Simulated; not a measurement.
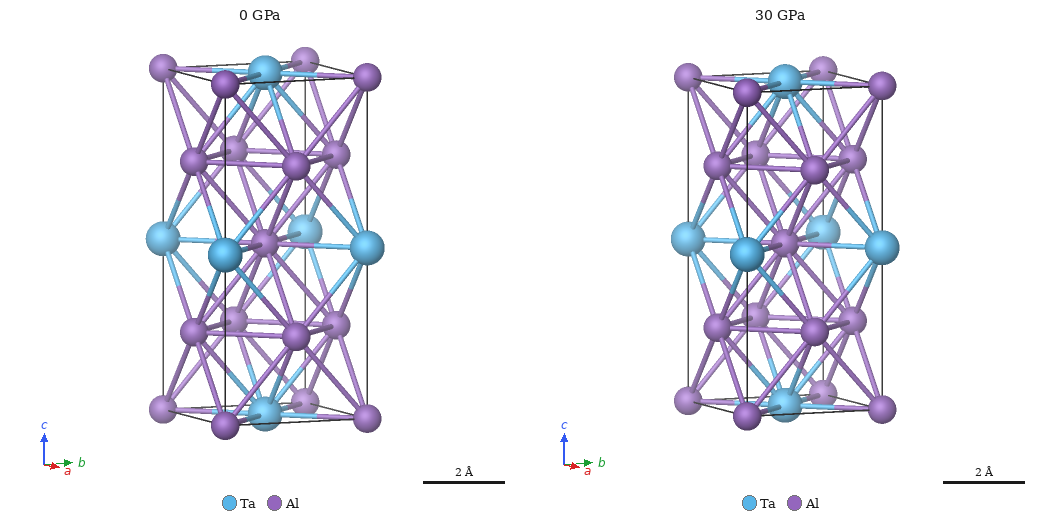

TaAl₃, space group I4/mmm (No. 139), relaxed (cell and atoms) under a series of hydrostatic pressures; the conventional cell is drawn at the lowest and the highest, to one scale (sticks follow a distance rule). The start was a measured structure from the Crystallography Open Database.

Alike in all runs: unnamed code; functional r2SCAN; potentials built-in PAW; cutoff 500 eV; k mesh 10 × 10 × 10 on the run's cell of 4 atoms; occupations fermi-dirac, width 0.05 eV; no spin polarisation; no spin-orbit coupling.

```tsv
pressure (GPa)	volume (Å³/atom)	a (Å)	c (Å)
0.0	15.643	3.836	8.505
2.0	15.428	3.818	8.465
5.0	?	?	?
10.0	14.700	3.758	8.326
20.0	13.980	3.697	8.184
30.0	13.396	3.645	8.066
```

What equation of state do the given rows imply, and what volume does it predict for the missing row?

The fit gives V0 = 15.64 Å³/atom, B0 = 143 GPa and B0′ = 3.9, which puts the volume at 5.0 GPa at 15.13 Å³/atom. The run gave volume 15.133 Å³/atom; a 3.794 Å; c 8.409 Å.

Which axis yields most up to 30 GPa?

The axes shrink nearly alike: a −5.0 %, c −5.2 %, against −14.4 % in volume.

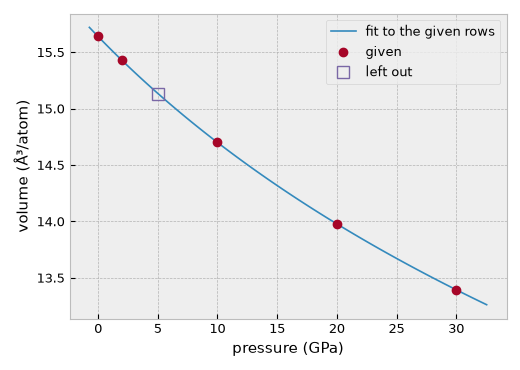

Volume against pressure, with the fit. The structure was kept in its own symmetry, so a change to another phase within this range wouldn't be seen.

Caveat: the plane-wave basis is chosen anew once the cell has moved, so the energies of steps on either side of that aren't comparable; the PAW data sets were made with another functional, which shifts forces and pressure a little; spin-orbit coupling is left out, which matters for Ta, if less for volumes and forces than for levels.

Run times: 6 timed runs behind this (r2SCAN cell relaxation; inputs of 4 atoms) needed 25 to 38 s of wall time each (median 34 s), on 2 threads of Arm Neoverse V2. Launch command: `dft run input.yaml --threads 2 --pin off --max-ram 5632MiB --backend cpu --events-out ev --progress --plain --runs-dir out`. The hosts were shared, so the times are rough. The program was a development build.
